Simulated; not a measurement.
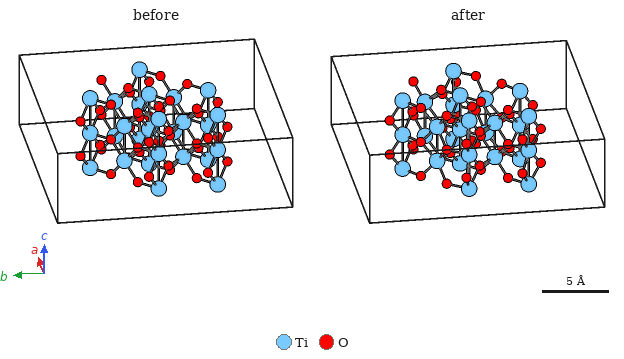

The structure of a wire of composition TiO2 before (left) and after (right) a relaxation, at one scale.

The picture is a ball-and-stick view of the 2 repeat of the cell, with the vacuum cut short (origin shifted), seen from a free direction.

Case: wire along [0 0 1], 30 atoms a period.

These are results of DFT PBEsol, scalar-relativistic, plane waves, PAW, not measurements.

The input:
```yaml
crystal:
  lattice:
    - [20.0, 0.0, 0.0]
    - [0.0, 20.3, 0.0]
    - [0.0, 0.0, 2.9392264225]
  atoms:
    - { symbol: Ti, position: [0.2704565587, 0.2738488263, 0.0] }
    - { symbol: Ti, position: [0.2704565587, 0.5, 0.0] }
    - { symbol: Ti, position: [0.5, 0.2738488263, 0.0] }
    - { symbol: Ti, position: [0.5, 0.5, 0.0] }
    - { symbol: Ti, position: [0.5, 0.7261511737, 0.0] }
    - { symbol: Ti, position: [0.7295434413, 0.5, 0.0] }
    - { symbol: Ti, position: [0.3852282794, 0.3869244132, 0.5] }
    - { symbol: Ti, position: [0.3852282794, 0.6130755868, 0.5] }
    - { symbol: Ti, position: [0.6147717206, 0.3869244132, 0.5] }
    - { symbol: Ti, position: [0.6147717206, 0.6130755868, 0.5] }
    - { symbol: O, position: [0.340331899, 0.3426915261, 0.0] }
    - { symbol: O, position: [0.340331899, 0.5688426998, 0.0] }
    - { symbol: O, position: [0.5698753403, 0.3426915261, 0.0] }
    - { symbol: O, position: [0.5698753403, 0.5688426998, 0.0] }
    - { symbol: O, position: [0.3153529391, 0.2296159393, 0.5] }
    - { symbol: O, position: [0.3153529391, 0.455767113, 0.5] }
    - { symbol: O, position: [0.5448963803, 0.2296159393, 0.5] }
    - { symbol: O, position: [0.5448963803, 0.455767113, 0.5] }
    - { symbol: O, position: [0.5448963803, 0.6819182866, 0.5] }
    - { symbol: O, position: [0.7744398216, 0.455767113, 0.5] }
    - { symbol: O, position: [0.4301246597, 0.4311573002, 0.0] }
    - { symbol: O, position: [0.4301246597, 0.6573084739, 0.0] }
    - { symbol: O, position: [0.659668101, 0.4311573002, 0.0] }
    - { symbol: O, position: [0.659668101, 0.6573084739, 0.0] }
    - { symbol: O, position: [0.2255601784, 0.3180817134, 0.5] }
    - { symbol: O, position: [0.2255601784, 0.544232887, 0.5] }
    - { symbol: O, position: [0.4551036197, 0.3180817134, 0.5] }
    - { symbol: O, position: [0.4551036197, 0.544232887, 0.5] }
    - { symbol: O, position: [0.4551036197, 0.7703840607, 0.5] }
    - { symbol: O, position: [0.6846470609, 0.544232887, 0.5] }
basis:
  ecutwfc: 420
kpoints:
  mp_grid: { grid: [1, 1, 11] }
hamiltonian:
  xc: pbesol
scf:
  occupations: { method: gaussian, width: 0.05 }
output:
  forces: true
  stress: true
  eigenvalues: true
  populations: true
  write_density: true
  write_potential: true
  elf: true
  volumetric_format: npy
relax:
  adjacent_minimum: "off"
  f_tol: 0.02
  max_steps: 45
  cell: { fix: [a, b, alpha, beta, gamma], stress_tol: 0.03 }
```

Command:
```bash
dft run input.yaml --threads 4 --pin off --max-ram 11264MiB --backend cpu --events-out ev --progress --plain --runs-dir out
```

> Summarise the run.

Over 7 accepted moves (10 points after the start) the energy falls by 4.323 eV per cell of the calculation. The largest force component goes from 3 to 0.01 eV/Å. The line search rejected the trial step at point 6 of the run, counted from 0. The SCF was repeated twice at an unchanged geometry on a basis and grid sized afresh for the cell, which shifted the energy by 25.7 meV per cell of the calculation at most. The largest moves relative to the structure's centre, 0.43 Å, are those of O17 and O26. By element the largest moves are O 0.43 Å, Ti 0.18 Å. Along the periodic axis the drawn cell goes c 5.878 → 5.754 Å (−2.1 %). Some distances before and after: Ti8–O28 1.976 → 1.772 Å, Ti4–O14 1.976 → 1.784 Å, Ti10–O14 1.942 → 2.109 Å, Ti10–O24 1.942 → 1.806 Å. Among the angles between lasting bonds that change: Ti10–O14–Ti10 98.3° → 86.0°, Ti4–O28–Ti4 98.3° → 90.8°, Ti10–O24–Ti10 98.3° → 105.6°.

Cost: the PBEsol cell relaxation behind this (30 atoms in its input) needed 14 min of wall time on 4 threads of Arm Neoverse V2, with a peak memory of 3.6 GiB. The host was shared with other jobs. The program was a development build.
